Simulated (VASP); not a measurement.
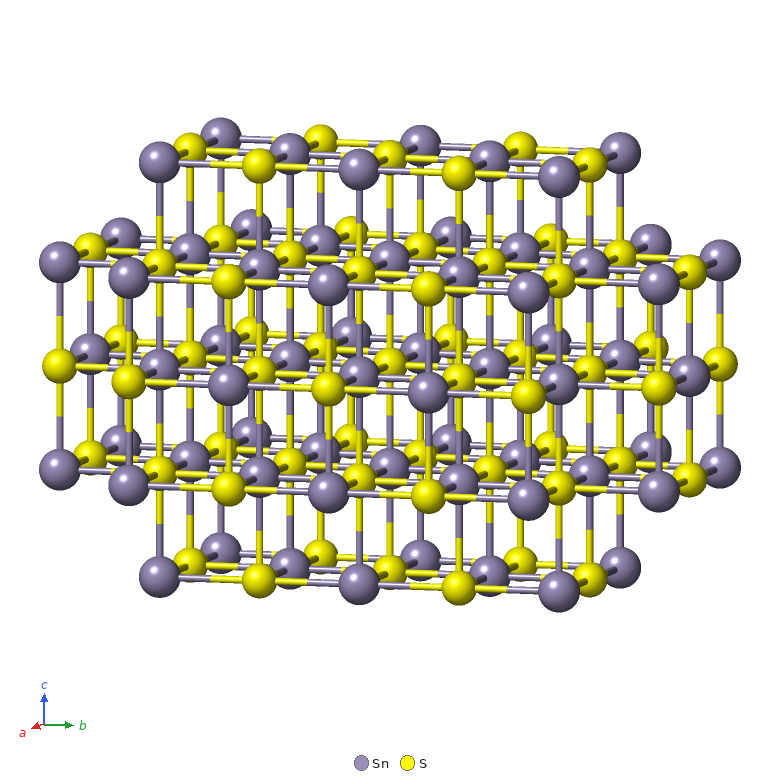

The compound is SnS (space group Fm-3m, No. 225), taken as an entry of the Crystallography Open Database, as set up for an electronic-structure calculation.

Bonds are taken as S–Sn below 3.3 Å; no other contact counts. The graph is simplified in the usual way: terminal and isolated atoms are pruned, two-connected atoms become edges.

What kind of net remains, and which atoms are its nodes?

Answer. A uninodal 6-connected, three-periodic net: Sn and S are 6-connected nodes.

Which named net is it?

Answer. It is the pcu net, known from NaCl, ReO3 and the B-X framework of perovskite.

Is the net interpenetrated?

Answer. It is a single net, without interpenetration.

Give the first six terms of the coordination sequence (nodes one, two, three … edges away).

Answer. Sn and S: 6, 18, 38, 66, 102, 146.

The simplified net, drawn on the atoms' positions. Nodes are coloured by element. Edges to nodes outside the piece are drawn as stubs.

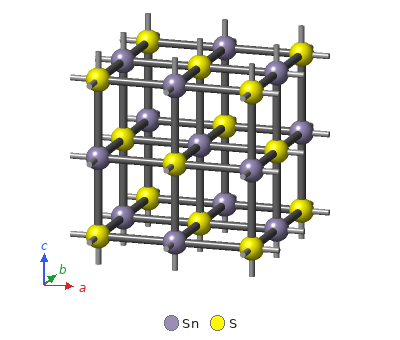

The PBE single point behind this (2 atoms in its input) needed 11 s on one MPI rank of Intel Xeon Platinum 8488C (Sapphire Rapids). The command was `mpirun -np 1 vasp_std > vasp.out`. The host was shared, so the time is rough.
